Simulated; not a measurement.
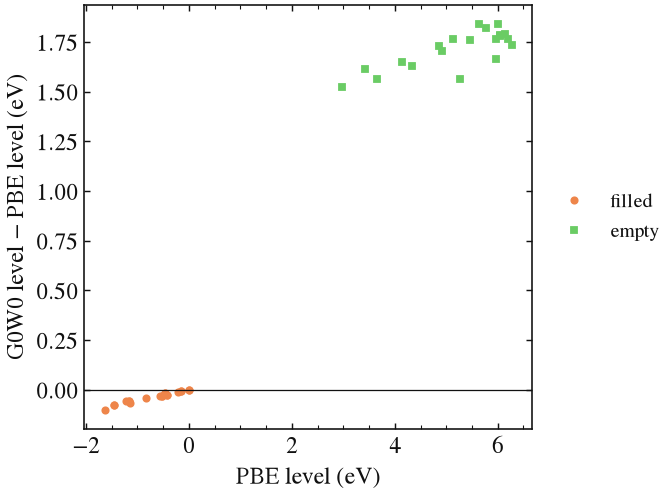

Change of each level from PBE to G0W0 against its PBE energy, both sets counted from their own valence top.

System: antifluorite-type Li$_{2}$Se, space group Fm-3m (No. 225), 3 atoms in the primitive cell, relaxed with r2SCAN; cubic a = 5.987 Å. Starting point: PBE, built-in PAW set, no spin polarisation, no spin-orbit coupling, 6×6×6 k mesh, 420 eV cutoff, fixed occupations. Many-body step: G0W0 with empty bands 294, screening cutoff 180 eV and frequency treatment contour deformation.

Question: What does G0W0 do to the gap?

Answer: Over the k points that were corrected, the smallest gap goes from 2.97 eV in PBE (Γ to X) to 4.50 eV in G0W0 (Γ to X), a change of +1.53 eV (+51 %).

Question: Is the correction a rigid shift of the empty levels?

Answer: Counted from the valence top, the lowest empty level moves by +1.61 eV at Γ, +1.53 eV at X and +1.76 eV at L; over the 10 points that were corrected the shifts run from +1.53 to +1.76 eV: a spread of 0.23 eV on a mean of 1.65 eV, so one scissor shift describes this level only roughly.

Question: What are the quasiparticle weights at the band edges?

Answer: The quasiparticle weight (renormalisation factor) lies between 0.77 and 0.82 for the top filled and first empty levels.

| k point | PBE direct gap (eV) | G0W0 direct gap (eV) |
| --- | --- | --- |
| Γ | 3.42 | 5.03 |
| X | 4.43 | 6.02 |
| L | 5.67 | 7.47 |

Spin-orbit coupling is left out, which matters for Se. The k mesh is thin for GW. Bands, cutoffs and mesh are finite, so these values aren't at the basis limit.

Cost: the run behind this (3 atoms in its input) took 69 s of wall time on one NVIDIA H100 GPU, with 2 threads of AMD EPYC 7R13 (Zen 3). The host was shared, and the program was a development build.
